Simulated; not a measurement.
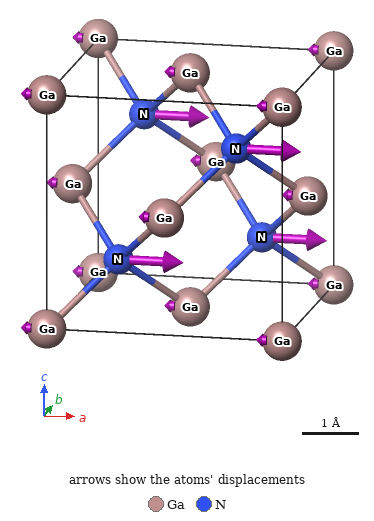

The lowest optical mode of crystalline GaN relaxed at 16 GPa, space group F-43m (No. 216), at the zone centre. Displacements are drawn as purple arrows; their common scale and sign are arbitrary. A ball-and-stick model of the conventional cell (4 times the calculation's cell), seen slightly off an axis. Lengths and directions refer to the drawn axes.

Method: DFT LDA, scalar-relativistic, plane waves, PAW. (plane-wave cutoff 420 eV; k-point mesh 10 × 10 × 10; occupations fixed; target pressure 16 GPa; no spin polarisation)

Frequencies are those without the non-analytic (LO–TO) term.

Question: Is this crystal at a minimum with respect to the drawn distortion?

Answer: Yes: this softest mode has a real frequency, and so have all others here. That speaks for this wave vector alone: the rest of the zone isn't judged here. This is the T₂ mode (triply degenerate; one member of the set is drawn) at 612 cm⁻¹, the only optical level, infrared- and Raman-active by symmetry. The N sublattice moves against the Ga sublattice, along a; the kinetic energy is shared as N 83 %, Ga 17 %. Its infrared intensity is 40 (D/Å)²/amu for the set. The value is the transverse one; the longitudinal partner lies at 792 cm⁻¹.

Run time: the LDA phonon run behind this took 24 s of wall time on one thread of Intel Xeon 6975P-C (Granite Rapids), with a peak memory of 0.57 GiB. Command: `dft run input.yaml --threads 1 --pin off --max-ram 3072MiB --backend cpu --events-out ev --progress --plain --runs-dir out`. The host was shared, so the time is rough. The program was a development build.
